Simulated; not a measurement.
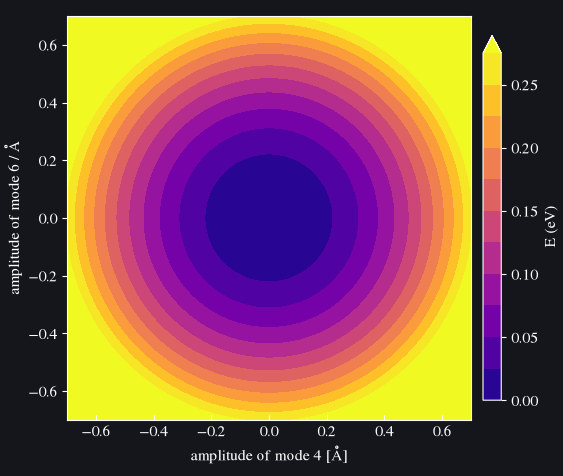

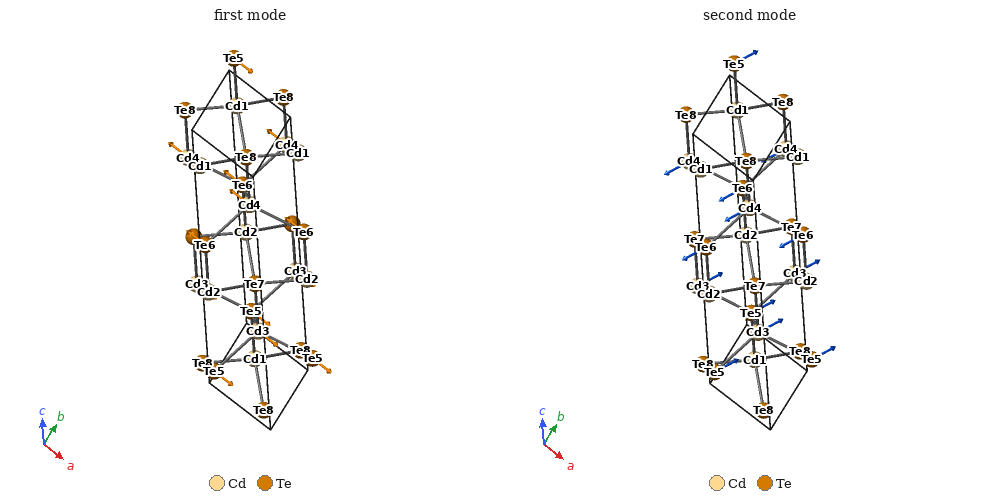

Energy landscape of CdTe (P6_3mc, No. 186; 8 atoms in the cell). The energy is mapped over two normal modes frozen in (zone-centre modes of the 8-atom cell of this scan, which folds in the wave vector (0, 0, 1/2) of the primitive cell). The first coordinate is: amplitude of mode 4 (24 cm⁻¹), largest displacement; the second: amplitude of mode 6 (24 cm⁻¹), largest displacement. Nothing is relaxed (the cell and all other modes fixed). The scan uses a 9 × 9 grid; 25 points were computed and 56 follow by symmetry. Points are written as (first, second). All energies are given in eV per cell relative to the lowest grid point. Computed with DFT LDA, scalar-relativistic, plane waves, PAW. Settings: cutoff 420 eV, k-mesh 9×9×2 in the order of the run's cell vectors, gaussian smearing 0.05 eV, no spin polarisation.

Drawn: filled contours, one colour for all values above the top of the scale. Between grid points the surface is interpolated. The second picture is the structure at the lowest point

**Where are the wells?**

The lowest grid point is at (0.000 Å, 0.000 Å). It is the only kind of minimum in the scanned range. The highest grid point, (−0.700 Å, −0.700 Å), lies 0.568 eV above the lowest. The gap on the k-mesh is 0.7 eV at the lowest point and runs from 0.5 to 0.7 eV over the map.

Grid values (eV):

```csv
"second ↓, first →",−0.700,−0.525,−0.350,−0.175,0.000,0.175,0.350,0.525,0.700
0.700,0.568,0.437,0.344,0.289,0.271,0.289,0.344,0.437,0.568
0.525,0.437,0.307,0.217,0.164,0.147,0.164,0.217,0.307,0.437
0.350,0.344,0.217,0.130,0.080,0.063,0.080,0.130,0.217,0.344
0.175,0.289,0.164,0.080,0.031,0.015,0.031,0.080,0.164,0.289
0.000,0.271,0.147,0.063,0.015,0.000,0.015,0.063,0.147,0.271
−0.175,0.289,0.164,0.080,0.031,0.015,0.031,0.080,0.164,0.289
−0.350,0.344,0.217,0.130,0.080,0.063,0.080,0.130,0.217,0.344
−0.525,0.437,0.307,0.217,0.164,0.147,0.164,0.217,0.307,0.437
−0.700,0.568,0.437,0.344,0.289,0.271,0.289,0.344,0.437,0.568
```

The input of one point:

```yaml
crystal:
  lattice:
    - [4.5248924116, 0.0, 0.0]
    - [-2.2624462058, 3.9186717779, 0.0]
    - [0.0, 0.0, 14.8571423555]
  atoms:
    - { symbol: Cd, position: [0.3333333333, 0.6666666667, 0.0002111287] }
    - { symbol: Cd, position: [0.3333333333, 0.6666666667, 0.5002111287] }
    - { symbol: Cd, position: [0.6666666667, 0.3333333333, 0.2502111287] }
    - { symbol: Cd, position: [0.6666666667, 0.3333333333, 0.7502111287] }
    - { symbol: Te, position: [0.3333333333, 0.6666666667, 0.1872888713] }
    - { symbol: Te, position: [0.3333333333, 0.6666666667, 0.6872888713] }
    - { symbol: Te, position: [0.6666666667, 0.3333333333, 0.4372888713] }
    - { symbol: Te, position: [0.6666666667, 0.3333333333, 0.9372888713] }
basis:
  ecutwfc: 420
kpoints:
  mp_grid: { grid: [9, 9, 2] }
hamiltonian:
  xc: lda
  pseudopotentials: { kind: paw, paw: { folder: soft_1 } }
scf:
  occupations: { method: gaussian, width: 0.05 }
output:
  forces: true
  stress: true
  eigenvalues: true
```

Each point was launched as `dft run input.yaml --threads 4 --pin off --max-ram 8192MiB --backend cpu --events-out ev --progress --plain --runs-dir out`. The whole map (25 points run) took 16 min on 4 threads of Intel(R) Xeon(R) Platinum 8259CL CPU @ 2.50GHz (Skylake/Cascade Lake) (shared host).
